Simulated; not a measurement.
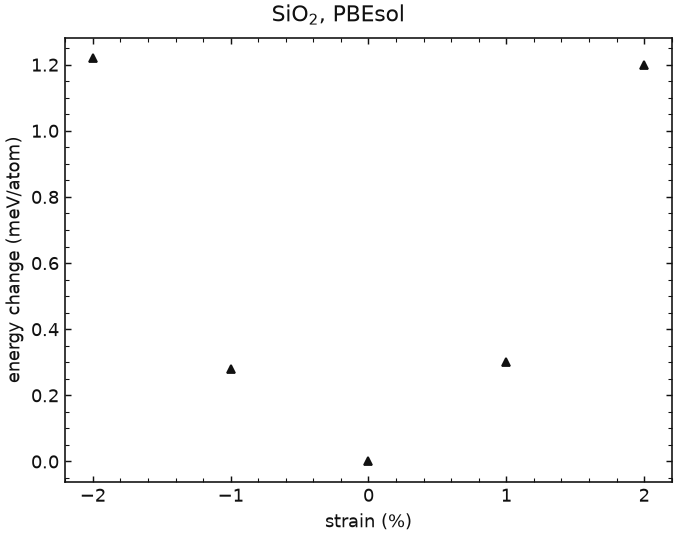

**Figure.** Energy change against strain for SiO₂, space group C222_1 (No. 20).

The energy change is 1.22 meV/atom at strain −2 % and 1.20 meV/atom at 2 %; the lowest computed point is at strain 0 % (0.00 meV/atom), and no other minimum shows among the points.

Computed with an electronic-structure code: energy, stress and cell of a relaxed crystal along a series of strains, atoms and what the cell freedom names relaxed within the symmetry; plane waves with PAW datasets, Γ-centred k mesh; energies extrapolated to zero smearing. Level: PBEsol, no spin polarisation.

wave cutoff 420 eV; k mesh 6×4×6; occupations Gaussian; smearing width 0.02 eV; strain kind biaxial in the ab plane; cell freedom length and tilt of c free.

Cell as given: a = 4.992 Å, b = 8.324 Å, c = 5.075 Å, α = 90.00°, β = 119.44°, γ = 90.00°; 12 atoms.

Wall times with 12 atoms in the input: PBEsol single point, 15 s; PBEsol cell relaxation (4 runs), 2.5 to 3.1 min each. They ran on 2 threads of AMD EPYC 7B13 (Zen 3). This isn't a like-for-like benchmark. The hosts were shared with other jobs. The program was a development build.
